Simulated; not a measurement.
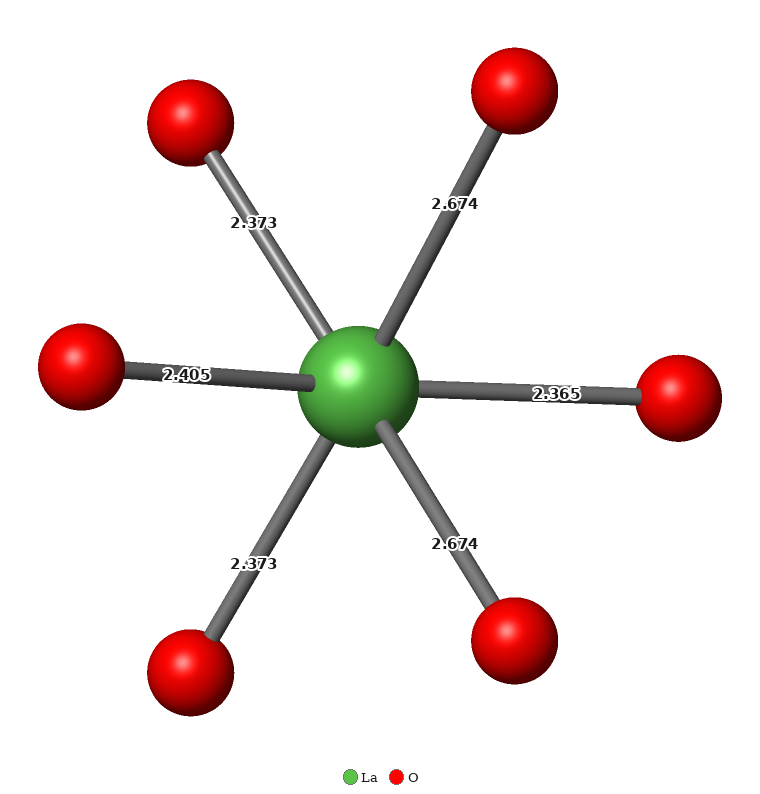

The surroundings of site La3 (at 0.533, 0.500, 0.812) in La$_{2}$O$_{3}$ (C2/m), with bond lengths in Å.

Origin of the cell: coordinates from a relaxation with DFT, PBE, plane waves, PAW.

```
La O
1.0
    14.77042    0.00000    0.00000
     0.00000    3.80383    0.00000
    -1.67241    0.00000    9.07228
La O
12 18
Direct
  0.80864 0.50000 0.86082
  0.63360 0.00000 0.49425
  0.69136 0.00000 0.13918
  0.53264 0.50000 0.81228
  0.86640 0.50000 0.50575
  0.96736 0.00000 0.18772
  0.30864 0.00000 0.86082
  0.13360 0.50000 0.49425
  0.19136 0.50000 0.13918
  0.03264 0.00000 0.81228
  0.36640 0.00000 0.50575
  0.46736 0.50000 0.18772
  0.69640 0.50000 0.63158
  0.62930 0.50000 0.28910
  0.52452 0.00000 0.65654
  0.67568 0.50000 0.97623
  0.82432 0.00000 0.02377
  0.80360 0.00000 0.36842
  0.97548 0.50000 0.34346
  0.87070 0.00000 0.71090
  0.00000 0.50000 0.00000
  0.19640 0.00000 0.63158
  0.12930 0.00000 0.28910
  0.02452 0.50000 0.65654
  0.17568 0.00000 0.97623
  0.32432 0.50000 0.02377
  0.30360 0.50000 0.36842
  0.47548 0.00000 0.34346
  0.37070 0.50000 0.71090
  0.50000 0.00000 0.00000
```

Bond valence s = exp((R0 − d)/b), R0 fitted to published crystal structures with b = 0.37 Å; R0 in Å: La3+–O 2.164.

**Calculate the bond-valence sum of La3 from the bonds drawn.**

1 × 0.581 + 2 × 0.568 + 1 × 0.521 + 2 × 0.252 = 2.74 v.u., against a formal valence of 3: underbonded (bonds long for this ion) by 0.26.

**And over the whole structure?**

```
site              x, y, z  formal valence  bond-valence sum  difference
 La1  0.809, 0.500, 0.861              +3              2.79       -0.21
 La2  0.634, 0.000, 0.494              +3              2.72       -0.28
 La3  0.533, 0.500, 0.812              +3              2.83       -0.17
  O1  0.696, 0.500, 0.632              −2              1.79       -0.21
  O2  0.629, 0.500, 0.289              −2              1.64       -0.36
  O3  0.525, 0.000, 0.657              −2              2.11        0.11
  O4  0.676, 0.500, 0.976              −2              2.16        0.16
  O5  0.000, 0.500, 0.000              −2              1.30       -0.70
```

These sums include all anions within 5 Å. The global instability index (root mean square of the differences over all atoms) is 0.28 v.u.: above 0.2, which by the usual rule of thumb marks a strained structure, or a parameter that doesn't suit the bond. Cells relaxed with PBE tend to have slightly long bonds, which would lower such sums; a cell held at other lengths needn't follow.

The PBE relaxation behind this (15 atoms in its input) took 49 s (wall time) on one NVIDIA H100 GPU, with 2 threads of AMD EPYC 7R13 (Zen 3). The host was shared, so the time is rough. The program was a development build.
